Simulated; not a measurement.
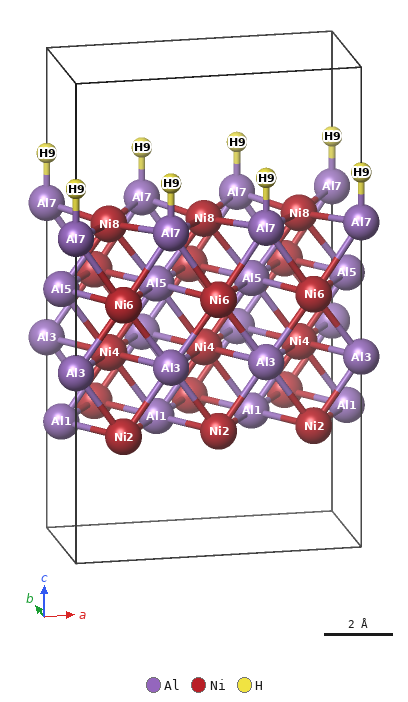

**Figure 1.** The starting structure (ball-and-stick view of the 3 × 1 repeat of the cell, with the vacuum cut short, seen slightly off an axis; atoms are numbered from 1 in the order of the input). An atom can appear more than once, as a periodic image.

**Geometry relaxation, with input and output: Al₄Ni₄H (part 1 of 3)**

System: Al₄Ni₄H (slab, 9 atoms in the cell).
Method: DFT r2SCAN, scalar-relativistic, plane waves, PAW, no spin polarisation.

The structure derives from an entry of the Crystallography Open Database. The input holds or restrains some coordinates. Figures and captions count atoms from 1; the log counts them from 0 in places.

Input file
```yaml
crystal:
  lattice:
    - [2.8631569649, 0.0, 0.0]
    - [0.0, 4.0491154109, 0.0]
    - [0.0, 0.0, 25.0736731164]
  atoms:
    - { symbol: Al, position: [0.0, 0.5, 0.3390009896] }
    - { symbol: Ni, position: [0.5, 0.0, 0.3390009896] }
    - { symbol: Al, position: [0.0, 0.0, 0.4197453503] }
    - { symbol: Ni, position: [0.5, 0.5, 0.4197453503] }
    - { symbol: Al, position: [0.0, 0.5, 0.5003139399] }
    - { symbol: Ni, position: [0.5, 0.0, 0.4990971732] }
    - { symbol: Al, position: [0.0, 0.0, 0.5834174168] }
    - { symbol: Ni, position: [0.5, 0.5, 0.5762103721] }
    - { symbol: H, position: [0.0, 0.0, 0.6440387702] }
basis:
  ecutwfc: 500
kpoints:
  mp_grid: { grid: [10, 7, 1] }
hamiltonian:
  xc: r2scan
scf:
  occupations: { method: gaussian, width: 0.1 }
output:
  forces: true
  eigenvalues: true
  write_density: true
  write_potential: true
  elf: true
  volumetric_format: npy
relax:
  adjacent_minimum: "off"
  f_tol: 0.03
  max_steps: 70
  constraints: [{ sites: [0, 1, 2, 3] }]
efield:
  axis: 3
  dipole_correction: true
```

Machine: 2 threads of Arm Neoverse V1, 24 GiB of memory available, shared host.

Run as:
```bash
dft run input.yaml --threads 2 --pin off --max-ram 5120MiB --backend cpu --events-out ev --progress --plain --runs-dir out
```

Log
```
Engine: dft, aarch64-unknown-linux-gnu
Pseudopotentials: kind: paw
Pseudopotential: Al, paw, valence charge 3, recommended cutoff 500 eV (meta_gga), Al.paw
Pseudopotential: Ni, paw, valence charge 18, recommended cutoff 500 eV (meta_gga), Ni.paw
Pseudopotential: H, paw, valence charge 1, recommended cutoff 500 eV (meta_gga), H.paw
Functional definition: r2SCAN
  parameter k0 = 0.174
  parameter k1 = 0.065
  parameter a1 = 4.9479
  exchange = r2scan_x(k0 = k0, k1 = k1, a1 = a1)
  correlation = r2scan_c
Crystal: 9 atoms, lattice volume = 290.685 Å³
Basis set: ecut = 500 eV, 7391 PW (Γ), exchange–correlation on 96×120×768 points (64 copies of the dense FFT grid, shifted against one another)
Bands: 52, of which v1, the nominal top of the filled ones, is band 43 counted from 1 (42 counted from 0)
Symmetry: 4 space group operations
Space group: Pmm2 (ITA 25), of the structure as read, at distance tolerance 6.6e-5 Å
k-points: 24 of 70
Non-local potential: Al, projectors of the file, l = 0: 2, l = 1: 2, l = 2: 1
Non-local potential: Ni, projectors of the file, l = 0: 3, l = 1: 2, l = 2: 3, l = 3: 1
Non-local potential: H, projectors of the file, l = 0: 2, l = 1: 1
PAW form: soft (Blöchl's): semilocal exchange-correlation on the pseudo side does not see the compensation charge
PAW frozen core: Al, regenerated for the run's functional (the file was generated under x = pbe(κ = 0.804, μ = 0.2195149727645171), c = pbe(β = 0.06672455060314922))
PAW frozen core: Ni, regenerated for the run's functional (the file was generated under x = pbe(κ = 0.804, μ = 0.2195149727645171), c = pbe(β = 0.06672455060314922))
PAW one-centre angular grid: Al, 302 points (default); XC on 160 Gauss nodes
PAW one-centre angular grid: Ni, 590 points (default); XC on 160 Gauss nodes
PAW one-centre angular grid: H, 302 points (default); XC on 160 Gauss nodes
Initial density: superposition of atomic densities (neutral atoms: chi_scale 0, normalization atom), corrected by the library's trained network
Initial wavefunctions: pseudopotential atomic-orbital guess
Functional: x = r2scan, c = r2scan; τ floored in thin density (d = 2e-4 eV/Å³)
SCF iter   1: F=—  HF=-25560.698340 eV  |F-HF|=—  |Δ(HF+E_count)|=         —  Δρ=1.75e-2  dr2=1.29e0  dr2_τ=2.31e-1  ethr=1.77e-3  p=-0.090 e·Å  D=-5.58e-2 V/Å  ΔV_dip=1.40 eV  dr2_dipole=2.85e-1  V_vac-E_F(+/−)=6.42/5.02 eV  ⟨swp⟩=12.1  Hψ=6700  notcnv=0  defer=13
efield: sawtooth ramp at fractional position 0.9415 (placed from the atoms, in the widest stretch of the axis that holds none; the zero of the levels goes with the place), width 0.1000; the density the first Hamiltonian is built on has a dipole p = -0.090 e·Å; the dipole correction subtracts the counter field D = -5.58e-2 V/Å, which shifts the + side's vacuum level by +1.40 eV against the − side's; the planar-averaged density in the ramp window peaks in size at 4.0e-5 e/Å³
preconditioner: auto → LDOS  [metal: Δε(μ)=0.061 eV  Ē_g=6.657 eV  σ=0.100 eV  W_gap=0.33  n_scr=48 (ndim 8)  ℏωp=15.9 eV  f_vac=0.595  D(μ)=3.28/eV (n_scr^D=10)  β→1.0]
SCF iter   2: F=—  HF=-25560.992746 eV  |F-HF|=—  |Δ(HF+E_count)|=   2.94e-1  Δρ=2.33e-2  dr2=1.18e0  dr2_τ=8.90e-3  ethr=1.52e-3  p=-0.042 e·Å  D=-2.59e-2 V/Å  ΔV_dip=0.65 eV  dr2_dipole=8.49e-2  V_vac-E_F(+/−)=5.59/4.94 eV  ⟨swp⟩=2.5  Hψ=2222  notcnv=0  defer=80
SCF iter   3: F=—  HF=-25560.878053 eV  |F-HF|=—  |Δ(HF+E_count)|=   1.15e-1  Δρ=1.61e-3  dr2=2.30e-2  dr2_τ=8.72e-4  ethr=1.39e-3  p=-0.048 e·Å  D=-2.99e-2 V/Å  ΔV_dip=0.75 eV  dr2_dipole=8.06e-3  V_vac-E_F(+/−)=5.76/5.01 eV  ⟨swp⟩=2.1  Hψ=1786  notcnv=0  defer=80
SCF iter   4: F=—  HF=-25560.879620 eV  |F-HF|=—  |Δ(HF+E_count)|=   1.57e-3  Δρ=1.21e-3  dr2=4.56e-3  dr2_τ=4.03e-5  ethr=2.71e-5  p=-0.052 e·Å  D=-3.26e-2 V/Å  ΔV_dip=0.82 eV  dr2_dipole=2.42e-4  V_vac-E_F(+/−)=5.80/4.98 eV  ⟨swp⟩=2.0  Hψ=2120  notcnv=0  defer=80
SCF iter   5: F=—  HF=-25560.880706 eV  |F-HF|=—  |Δ(HF+E_count)|=   1.09e-3  Δρ=9.57e-4  dr2=1.58e-3  dr2_τ=1.67e-5  ethr=5.37e-6  p=-0.050 e·Å  D=-3.09e-2 V/Å  ΔV_dip=0.77 eV  dr2_dipole=3.84e-6  V_vac-E_F(+/−)=5.75/4.98 eV  ⟨swp⟩=2.0  Hψ=1736  notcnv=0  defer=80
SCF iter   6: F=—  HF=-25560.880857 eV  |F-HF|=—  |Δ(HF+E_count)|=   1.51e-4  Δρ=1.57e-4  dr2=3.78e-5  dr2_τ=1.91e-6  ethr=1.86e-6  p=-0.050 e·Å  D=-3.13e-2 V/Å  ΔV_dip=0.79 eV  dr2_dipole=5.31e-7  V_vac-E_F(+/−)=5.76/4.97 eV  ⟨swp⟩=2.0  Hψ=1766  notcnv=0  defer=80
SCF iter   7: F=—  HF=-25560.880937 eV  |F-HF|=—  |Δ(HF+E_count)|=   8.03e-5  Δρ=2.94e-4  dr2=3.14e-4  dr2_τ=5.33e-7  ethr=2.65e-8  p=-0.050 e·Å  D=-3.13e-2 V/Å  ΔV_dip=0.78 eV  dr2_dipole=5.04e-5  V_vac-E_F(+/−)=5.76/4.97 eV  ⟨swp⟩=26.3  Hψ=16661  notcnv=0
SCF iter   8: F=—  HF=-25560.880936 eV  |F-HF|=—  |Δ(HF+E_count)|=   1.80e-6  Δρ=1.34e-4  dr2=5.06e-5  dr2_τ=8.65e-8  ethr=4.45e-8  p=-0.050 e·Å  D=-3.13e-2 V/Å  ΔV_dip=0.78 eV  dr2_dipole=5.58e-6  V_vac-E_F(+/−)=5.76/4.98 eV  ⟨swp⟩=2.3  Hψ=1593  notcnv=0
SCF iter   9: F=-25560.880935 eV  HF=-25560.880935 eV  |F-HF|=4.41e-7  |Δ(HF+E_count)|=   8.39e-7  Δρ=2.49e-5  dr2=1.11e-6  dr2_τ=1.65e-8  ethr=2.65e-8  p=-0.050 e·Å  D=-3.13e-2 V/Å  ΔV_dip=0.78 eV  dr2_dipole=4.79e-10  V_vac-E_F(+/−)=5.76/4.98 eV  ⟨swp⟩=17.6  Hψ=13953  notcnv=0
SCF 1 converged in 9 iterations: F = -25560.880935 eV  dr2 = 1.11e-6
  greatest PAW one-centre occupation: 1.002 electrons in one spin orbital (limit 2), on the Ni atom at site 7 (counted from 0), in its partial waves of l = 1
relax step   1: F+E_penalty+E_count = -25560.88093516 eV  Δ(F+E_penalty+E_count) = +0.000e0 eV  max|allowed force component| = 1.301e0 eV/Å  Δτ_max = 0.0000 Å  (9 SCF iters, dr2 threshold 2.25e-5 eV, accepted)
Initial density: handed on by an earlier stage of this run
Initial wavefunctions: those handed on with the density
iter 1 solved again at ethr=1.69e-4 eV; its pass at ethr=3.10e-3 eV (dr2=1.44e-1 eV) is discarded
SCF iter   1: F=—  HF=-25560.896879 eV  |F-HF|=—  |Δ(HF+E_count)|=         —  Δρ=4.79e-3  dr2=1.36e-1  dr2_τ=1.20e-1  ethr=1.69e-4  p=-0.050 e·Å  D=-3.13e-2 V/Å  ΔV_dip=0.78 eV  dr2_dipole=2.34e-2  V_vac-E_F(+/−)=5.74/4.96 eV  ⟨swp⟩=2.0  Hψ=4481  notcnv=0  defer=78
efield: sawtooth ramp at fractional position 0.9415 (handed on by an earlier solve), width 0.1000; the density the first Hamiltonian is built on has a dipole p = -0.050 e·Å; the dipole correction subtracts the counter field D = -3.13e-2 V/Å, which shifts the + side's vacuum level by +0.78 eV against the − side's; the planar-averaged density in the ramp window peaks in size at 2.9e-6 e/Å³
preconditioner: auto → LDOS  [metal: Δε(μ)=0.012 eV  Ē_g=6.574 eV  σ=0.100 eV  W_gap=0.07  n_scr=48 (ndim 8)  ℏωp=15.9 eV  f_vac=0.595  D(μ)=3.20/eV (n_scr^D=10)  β→1.0]
SCF iter   2: F=—  HF=-25560.975763 eV  |F-HF|=—  |Δ(HF+E_count)|=   7.89e-2  Δρ=3.87e-3  dr2=1.13e-1  dr2_τ=1.06e-3  ethr=1.60e-4  p=-0.051 e·Å  D=-3.15e-2 V/Å  ΔV_dip=0.79 eV  dr2_dipole=1.60e-2  V_vac-E_F(+/−)=5.77/4.98 eV  ⟨swp⟩=2.5  Hψ=2334  notcnv=0  defer=78
SCF iter   3: F=—  HF=-25560.957879 eV  |F-HF|=—  |Δ(HF+E_count)|=   1.79e-2  Δρ=1.26e-3  dr2=3.16e-3  dr2_τ=6.27e-5  ethr=1.33e-4  p=-0.058 e·Å  D=-3.61e-2 V/Å  ΔV_dip=0.90 eV  dr2_dipole=8.80e-5  V_vac-E_F(+/−)=5.88/4.97 eV  ⟨swp⟩=2.0  Hψ=1935  notcnv=0  defer=78
SCF iter   4: F=—  HF=-25560.958227 eV  |F-HF|=—  |Δ(HF+E_count)|=   3.49e-4  Δρ=1.28e-3  dr2=3.14e-3  dr2_τ=1.71e-5  ethr=3.72e-6  p=-0.058 e·Å  D=-3.63e-2 V/Å  ΔV_dip=0.91 eV  dr2_dipole=4.10e-5  V_vac-E_F(+/−)=5.89/4.97 eV  ⟨swp⟩=3.0  Hψ=2601  notcnv=0  defer=78
SCF iter   5: F=—  HF=-25560.958083 eV  |F-HF|=—  |Δ(HF+E_count)|=   1.44e-4  Δρ=1.76e-4  dr2=7.23e-5  dr2_τ=1.91e-6  ethr=3.69e-6  p=-0.058 e·Å  D=-3.59e-2 V/Å  ΔV_dip=0.90 eV  dr2_dipole=1.91e-6  V_vac-E_F(+/−)=5.87/4.97 eV  ⟨swp⟩=2.1  Hψ=1572  notcnv=0  defer=78
SCF iter   6: F=—  HF=-25560.958212 eV  |F-HF|=—  |Δ(HF+E_count)|=   1.29e-4  Δρ=1.29e-4  dr2=3.63e-5  dr2_τ=2.18e-7  ethr=8.50e-8  p=-0.058 e·Å  D=-3.58e-2 V/Å  ΔV_dip=0.90 eV  dr2_dipole=2.59e-6  V_vac-E_F(+/−)=5.87/4.97 eV  ⟨swp⟩=25.7  Hψ=17658  notcnv=0
SCF iter   7: F=-25560.958217 eV  HF=-25560.958218 eV  |F-HF|=1.54e-6  |Δ(HF+E_count)|=   6.10e-6  Δρ=4.90e-5  dr2=4.52e-6  dr2_τ=4.48e-8  ethr=4.27e-8  p=-0.057 e·Å  D=-3.58e-2 V/Å  ΔV_dip=0.90 eV  dr2_dipole=6.89e-8  V_vac-E_F(+/−)=5.87/4.97 eV  ⟨swp⟩=17.7  Hψ=14041  notcnv=0
SCF 2 converged in 7 iterations: F = -25560.958217 eV  dr2 = 4.52e-6
relax step   2: F+E_penalty+E_count = -25560.95821665 eV  Δ(F+E_penalty+E_count) = -7.728e-2 eV  max|allowed force component| = 3.721e-1 eV/Å  Δτ_max = 0.0696 Å  (7 SCF iters, dr2 threshold 1.00e-4 eV, accepted)
SCF iter   1: F=—  HF=-25560.870272 eV  |F-HF|=—  |Δ(HF+E_count)|=         —  Δρ=5.24e-3  dr2=1.72e-1  dr2_τ=2.03e-1  ethr=1.69e-3  p=-0.057 e·Å  D=-3.58e-2 V/Å  ΔV_dip=0.90 eV  dr2_dipole=3.13e-2  V_vac-E_F(+/−)=5.85/4.95 eV  ⟨swp⟩=4.0  Hψ=2909  notcnv=0  defer=76
efield: sawtooth ramp at fractional position 0.9415 (handed on by an earlier solve), width 0.1000; the density the first Hamiltonian is built on has a dipole p = -0.057 e·Å; the dipole correction subtracts the counter field D = -3.58e-2 V/Å, which shifts the + side's vacuum level by +0.90 eV against the − side's; the planar-averaged density in the ramp window peaks in size at 6.5e-7 e/Å³
preconditioner: auto → LDOS  [metal: Δε(μ)=0.022 eV  Ē_g=6.587 eV  σ=0.100 eV  W_gap=0.12  n_scr=48 (ndim 8)  ℏωp=15.9 eV  f_vac=0.594  D(μ)=3.00/eV (n_scr^D=10)  β→1.0]
SCF iter   2: F=—  HF=-25561.006504 eV  |F-HF|=—  |Δ(HF+E_count)|=   1.36e-1  Δρ=4.65e-3  dr2=1.72e-1  dr2_τ=1.67e-3  ethr=2.02e-4  p=-0.054 e·Å  D=-3.35e-2 V/Å  ΔV_dip=0.84 eV  dr2_dipole=2.80e-2  V_vac-E_F(+/−)=5.83/4.99 eV  ⟨swp⟩=3.0  Hψ=2734  notcnv=0  defer=82
SCF iter   3: F=—  HF=-25560.979927 eV  |F-HF|=—  |Δ(HF+E_count)|=   2.66e-2  Δρ=1.33e-3  dr2=7.89e-3  dr2_τ=9.06e-5  ethr=2.02e-4  p=-0.062 e·Å  D=-3.84e-2 V/Å  ΔV_dip=0.96 eV  dr2_dipole=1.28e-3  V_vac-E_F(+/−)=5.94/4.97 eV  ⟨swp⟩=2.0  Hψ=1887  notcnv=0  defer=82
SCF iter   4: F=—  HF=-25560.980107 eV  |F-HF|=—  |Δ(HF+E_count)|=   1.80e-4  Δρ=1.68e-3  dr2=5.30e-3  dr2_τ=2.23e-5  ethr=9.28e-6  p=-0.063 e·Å  D=-3.93e-2 V/Å  ΔV_dip=0.99 eV  dr2_dipole=6.55e-5  V_vac-E_F(+/−)=5.96/4.97 eV  ⟨swp⟩=3.1  Hψ=2646  notcnv=0  defer=82
SCF iter   5: F=—  HF=-25560.979707 eV  |F-HF|=—  |Δ(HF+E_count)|=   4.00e-4  Δρ=1.98e-4  dr2=1.46e-4  dr2_τ=2.25e-6  ethr=6.24e-6  p=-0.063 e·Å  D=-3.89e-2 V/Å  ΔV_dip=0.98 eV  dr2_dipole=1.89e-7  V_vac-E_F(+/−)=5.94/4.97 eV  ⟨swp⟩=2.0  Hψ=1612  notcnv=0  defer=82
SCF iter   6: F=—  HF=-25560.979848 eV  |F-HF|=—  |Δ(HF+E_count)|=   1.40e-4  Δρ=1.49e-4  dr2=7.39e-5  dr2_τ=4.14e-7  ethr=1.72e-7  p=-0.063 e·Å  D=-3.91e-2 V/Å  ΔV_dip=0.98 eV  dr2_dipole=1.37e-5  V_vac-E_F(+/−)=5.95/4.97 eV  ⟨swp⟩=2.7  Hψ=2303  notcnv=0  defer=82
SCF iter   7: F=-25560.979844 eV  HF=-25560.979847 eV  |F-HF|=3.36e-6  |Δ(HF+E_count)|=   8.93e-7  Δρ=5.88e-5  dr2=8.30e-6  dr2_τ=7.38e-8  ethr=1.02e-8  p=-0.063 e·Å  D=-3.90e-2 V/Å  ΔV_dip=0.98 eV  dr2_dipole=8.92e-7  V_vac-E_F(+/−)=5.95/4.97 eV  ⟨swp⟩=22.8  Hψ=14182  notcnv=0
SCF 3 converged in 7 iterations: F = -25560.979844 eV  dr2 = 8.30e-6
relax step   3: F+E_penalty+E_count = -25560.97984351 eV  Δ(F+E_penalty+E_count) = -2.163e-2 eV  max|allowed force component| = 8.531e-2 eV/Å  Δτ_max = 0.0582 Å  (7 SCF iters, dr2 threshold 8.66e-6 eV, accepted)
```
